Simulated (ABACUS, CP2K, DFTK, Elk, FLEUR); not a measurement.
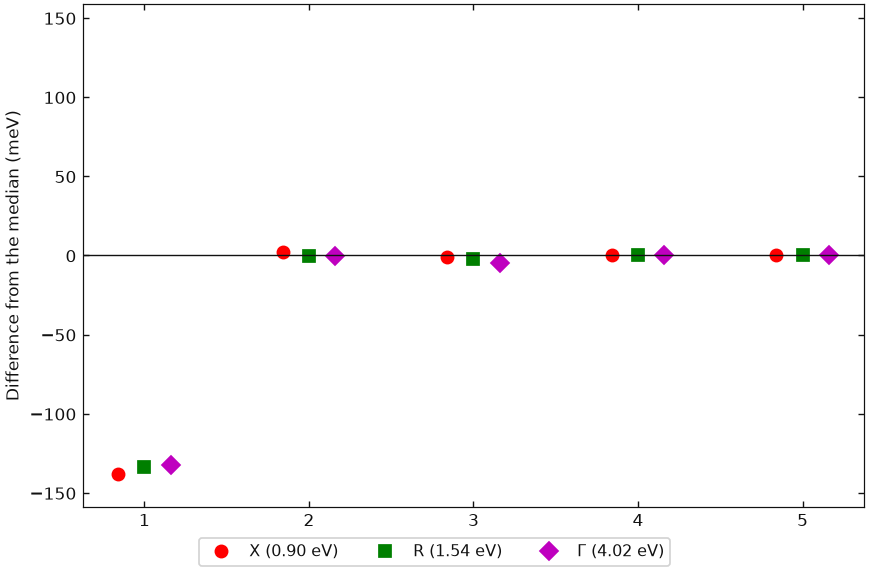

Lowest conduction level at each named k point, counted from the valence-band top at R, for CsCl-type CsAu, space group Pm-3m, 2 atoms in the cell; cubic a = 4.258 Å. Five programs ran PBEsol (no spin polarisation, no spin-orbit coupling) on the same cell and 6×6×6 k mesh. The plot shows each result less the median of the plane-wave and all-electron runs, which the legend gives.

Question: The programs are ABACUS, CP2K, DFTK, Elk and FLEUR. Which number lies farthest out, and which program is it likely to be?

Answer: Number 1, off by −138 meV at X; it is CP2K (local basis). The numbers: 1 CP2K; 2 Elk; 3 FLEUR; 4 DFTK; 5 ABACUS.

The plane-wave and all-electron programs (DFTK, ABACUS, FLEUR and Elk) agree within 5 meV at these points. CP2K departs by up to −138 meV (at X).

| program | kind | valence electrons | X (eV) | R (eV) | Γ (eV) |
| --- | --- | --- | --- | --- | --- |
| CP2K | local basis | 20 | 0.761 | 1.404 | 3.883 |
| Elk | all-electron | – | 0.901 | 1.537 | 4.015 |
| FLEUR | all-electron | – | 0.898 | 1.535 | 4.011 |
| DFTK | plane waves | 28 | 0.899 | 1.538 | 4.016 |
| ABACUS | plane waves | 28 | 0.899 | 1.538 | 4.016 |

Settings. POTENTIAL_UZH Au GTH-PBE-q11, Cs GTH-PBE-q9; TZVP-MOLOPT-PBE-GTH basis, Fermi-Dirac smearing of 0.05 eV (CP2K). all-electron APW+lo, Fermi-Dirac smearing of 0.05 eV (Elk 11.2.3 (patched build)). all-electron, Fermi-Dirac smearing of 0.05 eV (FLEUR). dojo.nc.sr.pbesol.v0_4_1.standard.upf (PBEsol), 1034 eV cutoff, Fermi-Dirac smearing of 0.05 eV (DFTK 0.8.2). PseudoDojo NC SR 0.4.1 PBEsol standard, 1034 eV cutoff, Fermi-Dirac smearing of 0.05 eV (ABACUS).

Spin-orbit coupling is left out, which matters for Au and Cs. LDA, GGA and most meta-GGA functionals understate gaps. CP2K: the potentials were made for another functional. CP2K: the basis of atomic orbitals isn't converged, which shifts gaps and empty levels.

Wall times with 2 atoms in the input: PBEsol single point in CP2K, 26 s on one thread. The times give a sense of scale. The hosts were shared, so the times are rough.
